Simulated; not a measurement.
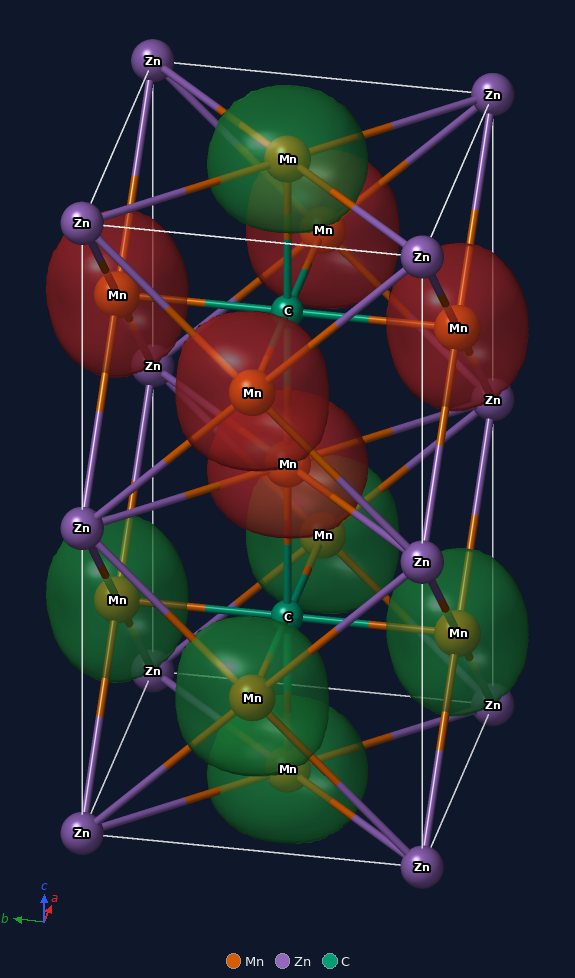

Mn₃ZnC. Isosurfaces of the magnetisation density (up minus down) at +0.15 (green) and −0.15 e/Å³ (red), seen at an oblique angle. Sticks mark near contacts.

Space group Pm-3m (the run itself found P4mm); a cell that goes back to a database of computed crystals (as listed there, or changed since), not necessarily the ambient phase; not relaxed (largest force 0.5 eV/Å); computed pressure about −4 GPa in this cell; spin-polarised.

Theory: DFT PBE, scalar-relativistic, plane waves, PAW.

The density is the valence pseudo-density of a PAW calculation; it isn't the true density close to the nuclei.

> Which atoms carry the moments, and with what signs?

The largest spin moments sit on Mn: +1.9 μB (×3) and −1.9 μB (×3) in one cell of 10 atoms, with smaller moments on other sites: C (±0.09 μB): antiferromagnetic in this solution, which needn't be the ground state, with some nearest magnetic neighbours parallel and some opposed. The cell of the calculation (10 atoms) carries 0.0 μB of net spin moment.

Run time: the PBE single point behind this (10 atoms in its input) needed 2.3 min on one thread of AMD EPYC 7B13 (Zen 3), with a peak memory of 0.96 GiB. The command was `dft run input.yaml --threads 1 --pin off --max-ram 2560MiB --backend cpu --events-out ev --progress --plain --runs-dir out`. The host was shared, and the program was a development build.
